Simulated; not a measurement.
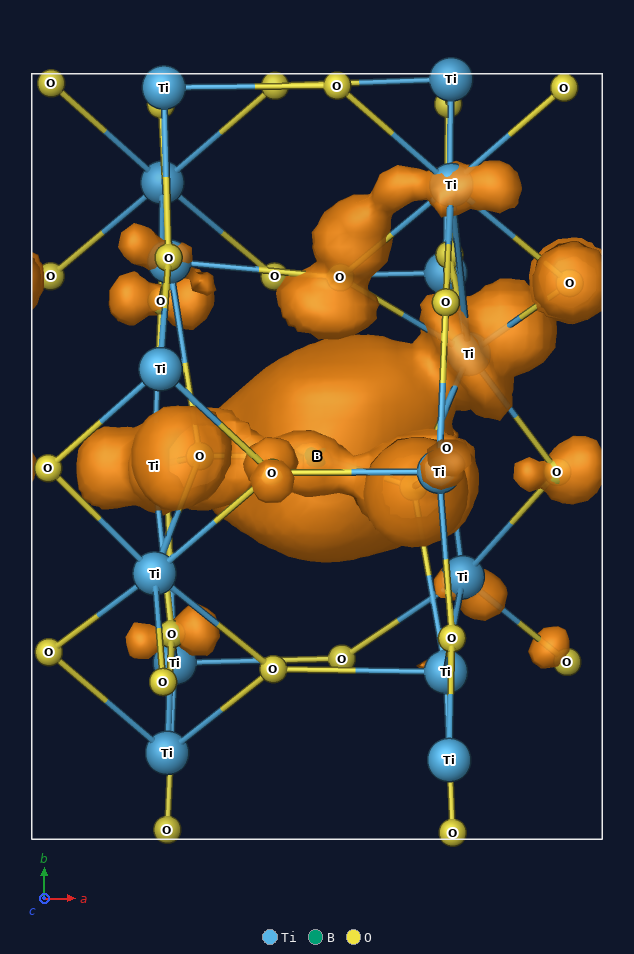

Figure 1: B on an oxygen site in TiO2 (48-site supercell, partly relaxed, largest force 0.40 eV/Å). Density of the Kohn–Sham states between −1.35 and −1.18 eV from the Fermi level, scaled to one electron: orange surface at 0.01 1/Å³, in the supercell (defect at the centre) seen along the c axis.

Host space group Imma; k mesh 2×2×2, Gaussian smearing of 0.05 eV; spin-polarised. The B atom has relaxed 1.6 Å away from where it was put; distances are from its end position. The host cell comes from a database of computed structures, not from a measurement. Periodic copies of the defect are only 6.6 Å apart, so its states may overlap. The defect started at one place with small seeded moments; other sites and spin states weren't tried.

Theory: DFT PBE, scalar-relativistic, plane waves, PAW.

In a PAW calculation such maps are meaningful between the atoms, not at the nuclei.

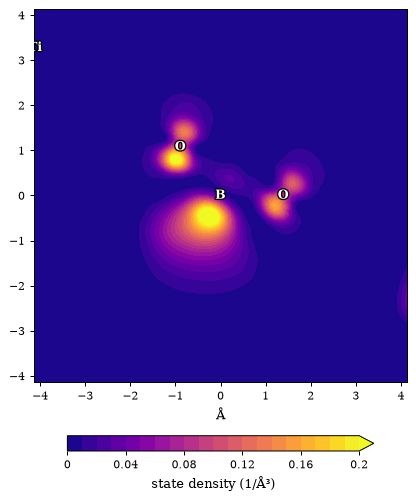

Second picture: a map on a plane through the defect site (centre) and two of its neighbours; periodic copies of the defect may show near the edges.

> Is this a localised defect state, and where does it sit?

The summed density of these states is localised: about 85 % of it stands above the even share that like atoms far from the site hold, and about 40 % lies on the three atoms within 1.7 Å of the site, out of 48. The largest shares are on the B atom at the site (25 %), one Ti atom 2.2 Å from the site (15 %), two O atoms 1.4 Å from the site (15 % together) and one Ti atom 2.6 Å from the site (under 10 %). Shares are sums over atomic cells sized by the Bader volumes. Projected on a minimal set of atomic orbitals, a measure other than the cells, its character is Ti 3d (35 %), O 2p (30 %) and B 2p (20 %). The window holds 2 spin-orbitals, filled. The perfect supercell's gap on this k mesh is 1.8 eV (semilocal functionals narrow gaps, and a coarse mesh can miss the band edges).

Time and hardware: 3 timed runs behind this (inputs of 48 atoms) needed 25 s to 7.7 min of wall time each, on 4 threads of Arm Neoverse N1. Launch command: `dft run input.yaml --threads 4 --pin off --max-ram 10240MiB --backend cpu --events-out ev --progress --plain --runs-dir out`. The machines were shared, and the program was a development build.
